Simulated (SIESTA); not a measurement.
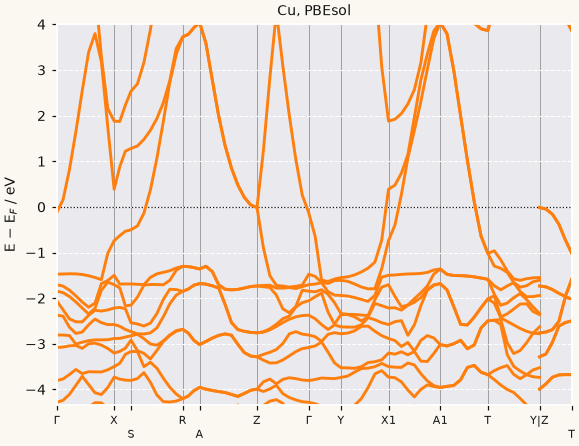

Band structure. Energies are counted from the Fermi level.

System: Cu, space group Cmcm, 2 atoms in the primitive cell; a = 4.16 Å, b = 4.16 Å, c = 2.48 Å, α = 90.00°, β = 90.00°, γ = 145.93°.

Computed with SIESTA 5.4.2: PBEsol, PseudoDojo 0.4 standard (PBEsol files), no spin polarisation, no spin-orbit coupling, 11×11×11 k mesh, Fermi-Dirac smearing of 0.05 eV.

Is there a gap at the Fermi level?

Answer. A metal: 2 bands cross the Fermi level along this path.

The basis of atomic orbitals isn't converged, which shifts gaps and empty levels. The k mesh is thin for a metal, so its Fermi level is uncertain. This isn't the form of Cu at room conditions, which is fcc. Bands are joined in order of energy, so crossings between the computed points show as kinks or gaps. In reduced coordinates of the cell that was run, X is (0.273, 0.273, 0), S is (0, 0.5, 0), R is (0, 0.5, 0.5), A is (0.273, 0.273, 0.5), Z is (0, 0, 0.5), Y is (−0.5, 0.5, 0), X1 is (−0.273, 0.727, 0), A1 is (−0.273, 0.727, 0.5) and T is (−0.5, 0.5, 0.5).

Timing: the PBEsol band structure behind this (2 atoms in its input) took 1.8 min on one thread of Arm Neoverse V1. Launch command: `siesta Cu.fdf > Cu.out 2>&1`. The host was shared with other jobs, which can slow a run.
